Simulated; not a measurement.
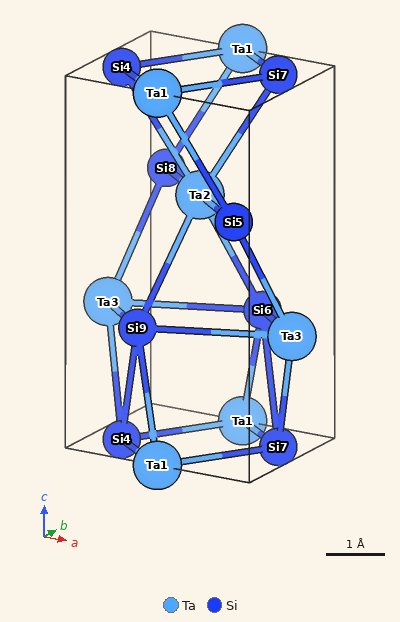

Figure 1. The structure as given in the input (ball-and-stick view of the cell of the calculation, seen slightly off an axis; atoms are numbered from 1 in the order of the input). An atom can appear more than once, as a periodic image.

## What a change does: single-point calculation on TaSi$_{2}$

System: TaSi$_{2}$ (P6₄22, 9 atoms in the cell).
Method of run A: DFT PBE, scalar-relativistic, plane waves, PAW, no spin polarisation.

The structure derives from an entry of the Crystallography Open Database. Text and figures count atoms from 1; the logs count them from 0 in places.

## Input, run A
```yaml
crystal:
  lattice:
    - [4.7839004637, 0.0, 0.0]
    - [-2.3919502318, 4.1429793307, 0.0]
    - [0.0, 0.0, 6.57]
  atoms:
    - { symbol: Ta, position: [0.5, 0.0, 0.0] }
    - { symbol: Ta, position: [0.5, 0.5, 0.6666666667] }
    - { symbol: Ta, position: [0.0, 0.5, 0.3333333333] }
    - { symbol: Si, position: [0.15897, 0.31794, 0.0] }
    - { symbol: Si, position: [0.84103, 0.15897, 0.6666666667] }
    - { symbol: Si, position: [0.68206, 0.84103, 0.3333333333] }
    - { symbol: Si, position: [0.84103, 0.68206, 0.0] }
    - { symbol: Si, position: [0.15897, 0.84103, 0.6666666667] }
    - { symbol: Si, position: [0.31794, 0.15897, 0.3333333333] }
basis:
  ecutwfc: 420
kpoints:
  mp_grid: { grid: [12, 12, 6] }
hamiltonian:
  xc: pbe
scf:
  occupations: { method: gaussian, width: 0.1 }
output:
  forces: true
  stress: true
  eigenvalues: true
  populations: true
```

Command:
```bash
dft run input.yaml --threads 2 --pin off --max-ram 5120MiB --backend cpu --events-out ev --progress --plain --runs-dir out
```

Hardware: 2 threads of AMD EPYC (Zen 3), 189 GiB of memory available, shared host.

## Output, shortened to warnings, some set-up lines, iterations and results (run A)
```
Basis set: ecut = 420 eV, 2523 PW (Γ), exchange–correlation on 64×64×90 points (8 copies of the dense FFT grid, shifted against one another)
Symmetry: 12 space group operations
k-points: 76 of 864 (time reversal used)
Initial density: superposition of atomic densities (neutral atoms: chi_scale 0, normalization atom), corrected by the library's trained network
[...]
SCF iter   1: F=—  HF=-33615.911964 eV  |F-HF|=—  |Δ(HF+E_count)|=         —  Δρ=4.05e-3  dr2=1.31e-2  ethr=1.77e-3  ⟨swp⟩=6.9  Hψ=14578  notcnv=0
SCF iter   2: F=—  HF=-33615.913075 eV  |F-HF|=—  |Δ(HF+E_count)|=   1.11e-3  Δρ=2.28e-3  dr2=3.46e-3  ethr=2.08e-5  ⟨swp⟩=2.1  Hψ=4431  notcnv=0
SCF iter   3: F=—  HF=-33615.913911 eV  |F-HF|=—  |Δ(HF+E_count)|=   8.36e-4  Δρ=4.89e-4  dr2=2.91e-4  ethr=5.50e-6  ⟨swp⟩=2.0  Hψ=4287  notcnv=0
SCF iter   4: F=—  HF=-33615.913885 eV  |F-HF|=—  |Δ(HF+E_count)|=   2.56e-5  Δρ=9.73e-5  dr2=1.41e-5  ethr=4.62e-7  ⟨swp⟩=2.6  Hψ=4211  notcnv=0
SCF iter   5: F=—  HF=-33615.913937 eV  |F-HF|=—  |Δ(HF+E_count)|=   5.25e-5  Δρ=1.63e-5  dr2=3.43e-7  ethr=2.25e-8  ⟨swp⟩=2.1  Hψ=4336  notcnv=0
SCF iter   6: F=-33615.913937 eV  HF=-33615.913937 eV  |F-HF|=2.87e-9  |Δ(HF+E_count)|=   2.72e-8  Δρ=2.36e-6  dr2=7.50e-9  ethr=1.59e-10  ⟨swp⟩=9.5  Hψ=13276  notcnv=0
SCF 1 converged in 6 iterations: F = -33615.913937 eV  dr2 = 7.50e-9
SCF converged after 6 iterations
Free energy (F): -33615.913937 eV
Harris-Foulkes:  -33615.913937 eV  (|F-HF|=2.87e-9)
Internal energy: -33615.896674 eV  (E = F + TS)
E sigma→0 (E₀):  -33615.905306 eV
Entropy (-TS):   -0.017263 eV (-1.918 meV/atom)
Fermi energy:    15.208219 eV
--- Per-component energies (eV) ---
  E_band       = -255.545243
  E_kinetic    = 1362.509882
  E_local      = -2336.867304  (includes V_loc(G=0)·N_el)
  E_nonlocal   = 196.390915
  E_hartree    = 893.928239
  E_xc         = -998.524444
  E_vxc        = -908.951323  (∫ρ·V_xc dr)
  E_paw        = -28267.720782  (= ΣΔE_a)
  E_vpaw       = -356.486940  (= ΣTr[D̂ρ^β])
  E_aug_tail   = 0.000487  (compensation charges beyond the density's cutoff)
  E_ewald      = -4465.613668
  E_smearing   = -0.017263  (= −TS)
  E_closure    = -0.000000  (closes the sum)
  Σ components = -33615.913937   (vs F -33615.913937, Δ=0.00e0)
--- Forces (eV/Å), atoms counted from 1 ---
  atom   1  Ta     0.00000000     0.00000000    -0.00000000
  atom   2  Ta     0.00000000     0.00000000     0.00000000
  atom   3  Ta     0.00000000     0.00000000    -0.00000000
  atom   4  Si    -0.00000000    -0.00516528    -0.00000000
  atom   5  Si     0.00447327    -0.00258264     0.00000000
  atom   6  Si     0.00447327     0.00258264    -0.00000000
  atom   7  Si     0.00000000     0.00516528    -0.00000000
  atom   8  Si    -0.00447327     0.00258264     0.00000000
  atom   9  Si    -0.00447327    -0.00258264    -0.00000000
  max |Σ_I F_I| component: 3.99e-17 eV/Å
--- Stress (GPa, compression-positive) ---
        2.392590      -0.000000      -0.000000
       -0.000000       2.392590       0.000000
       -0.000000       0.000000       2.776082
  P = ⅓ Tr σ = 2.5204 GPa (25.204 kbar)
--- Löwdin populations: 9 sites ---
  site symbol       q [e]
     0     Ta     12.8599
     1     Ta     12.8599
     2     Ta     12.8599
     3     Si      3.9662
     4     Si      3.9662
     5     Si      3.9662
     6     Si      3.9662
     7     Si      3.9662
     8     Si      3.9662
  spilling = 0.009893 (of n_electrons = 63.000000)
```

The input of run B differs as follows (lines with − go, lines with + come):
```diff
-  xc: pbe
+  xc: pbesol
-  populations: true
```

How does run B compare with run A?

The total energies belong to different methods, so their difference says nothing on which is more stable or more accurate. The pressure goes from 2.52 to −2.21 GPa. The functional changes from PBE to PBEsol. Along LDA, PBEsol, PBE and RPBE the binding weakens and the preferred volume grows, so the same cell is under more pressure with the later ones. The number of SCF iterations is the same.

## Output, shortened to warnings, some set-up lines, iterations and results (run B)
```
Basis set: ecut = 420 eV, 2523 PW (Γ), exchange–correlation on 64×64×90 points (8 copies of the dense FFT grid, shifted against one another)
Symmetry: 12 space group operations
k-points: 76 of 864 (time reversal used)
Initial density: superposition of atomic densities (neutral atoms: chi_scale 0, normalization atom), corrected by the library's trained network
[...]
SCF iter   1: F=—  HF=-33153.701137 eV  |F-HF|=—  |Δ(HF+E_count)|=         —  Δρ=5.30e-3  dr2=4.88e-2  ethr=1.77e-3  ⟨swp⟩=6.9  Hψ=14546  notcnv=0
SCF iter   2: F=—  HF=-33153.693746 eV  |F-HF|=—  |Δ(HF+E_count)|=   7.39e-3  Δρ=2.62e-3  dr2=7.29e-3  ethr=7.75e-5  ⟨swp⟩=2.0  Hψ=4087  notcnv=0
SCF iter   3: F=—  HF=-33153.692986 eV  |F-HF|=—  |Δ(HF+E_count)|=   7.60e-4  Δρ=6.97e-4  dr2=4.55e-4  ethr=1.16e-5  ⟨swp⟩=2.1  Hψ=3712  notcnv=0
SCF iter   4: F=—  HF=-33153.692952 eV  |F-HF|=—  |Δ(HF+E_count)|=   3.41e-5  Δρ=8.93e-5  dr2=1.07e-5  ethr=7.22e-7  ⟨swp⟩=2.0  Hψ=4107  notcnv=0
SCF iter   5: F=—  HF=-33153.693030 eV  |F-HF|=—  |Δ(HF+E_count)|=   7.81e-5  Δρ=1.13e-5  dr2=2.28e-7  ethr=1.70e-8  ⟨swp⟩=2.0  Hψ=4382  notcnv=0
SCF iter   6: F=-33153.693030 eV  HF=-33153.693030 eV  |F-HF|=4.65e-9  |Δ(HF+E_count)|=   4.02e-8  Δρ=2.17e-6  dr2=7.81e-9  ethr=1.59e-10  ⟨swp⟩=9.9  Hψ=13379  notcnv=0
SCF 1 converged in 6 iterations: F = -33153.693030 eV  dr2 = 7.81e-9
SCF converged after 6 iterations
Free energy (F): -33153.693030 eV
Harris-Foulkes:  -33153.693030 eV  (|F-HF|=4.65e-9)
Internal energy: -33153.675579 eV  (E = F + TS)
E sigma→0 (E₀):  -33153.684305 eV
Entropy (-TS):   -0.017451 eV (-1.939 meV/atom)
Fermi energy:    15.089169 eV
--- Per-component energies (eV) ---
  E_band       = -261.363131
  E_kinetic    = 1362.207056
  E_local      = -2347.397805  (includes V_loc(G=0)·N_el)
  E_nonlocal   = 204.702035
  E_hartree    = 895.411299
  E_xc         = -991.542659
  E_vxc        = -908.832974  (∫ρ·V_xc dr)
  E_paw        = -27812.272604  (= ΣΔE_a)
  E_vpaw       = -362.860895  (= ΣTr[D̂ρ^β])
  E_aug_tail   = 0.000464  (compensation charges beyond the density's cutoff)
  E_ewald      = -4465.613668
  E_core_change = 0.830303  (= ΣΔE_core)
  E_smearing   = -0.017451  (= −TS)
  E_closure    = 0.000000  (closes the sum)
  Σ components = -33153.693030   (vs F -33153.693030, Δ=0.00e0)
--- Forces (eV/Å), atoms counted from 1 ---
  atom   1  Ta     0.00000000     0.00000000    -0.00000000
  atom   2  Ta     0.00000000     0.00000000     0.00000000
  atom   3  Ta    -0.00000000    -0.00000000    -0.00000000
  atom   4  Si     0.00000000     0.02453156    -0.00000000
  atom   5  Si    -0.02124495     0.01226578     0.00000000
  atom   6  Si    -0.02124495    -0.01226578    -0.00000000
  atom   7  Si    -0.00000000    -0.02453156    -0.00000000
  atom   8  Si     0.02124495    -0.01226578     0.00000000
  atom   9  Si     0.02124495     0.01226578    -0.00000000
  max |Σ_I F_I| component: 6.25e-17 eV/Å
--- Stress (GPa, compression-positive) ---
       -2.329565      -0.000000      -0.000000
       -0.000000      -2.329565      -0.000000
        0.000000      -0.000000      -1.972204
  P = ⅓ Tr σ = -2.2104 GPa (-22.104 kbar)
```

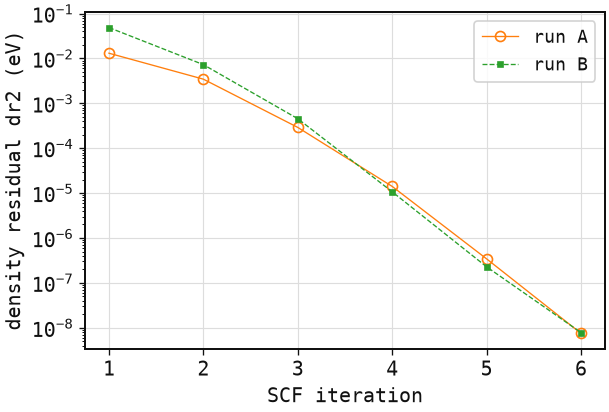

Figure 2. Convergence of the two runs: density residual dr2 against the SCF iteration. Run A takes 6 iterations in all, and run B takes 6.

## The two runs side by side

| quantity | run A | run B |
| --- | --- | --- |
| outcome | converged | converged |
| free energy per atom (eV) | −3735.1015 | −3683.7437 |
| energy per atom, smearing taken to zero (eV) | −3735.1006 | −3683.7427 |
| gap on the mesh (eV) | 0.00 | 0.00 |
| pressure (GPa) | 2.52 | −2.21 |
| largest force (eV/Å) | 0.005 | 0.025 |
| SCF iterations | 6 | 6 |
| irreducible k-points | 76 | 76 |
| plane waves at Γ | 2523 | 2523 |
| wall time (shared host) | 67 s | 52 s |

For both runs: Spin–orbit coupling is left out, which matters for Ta.
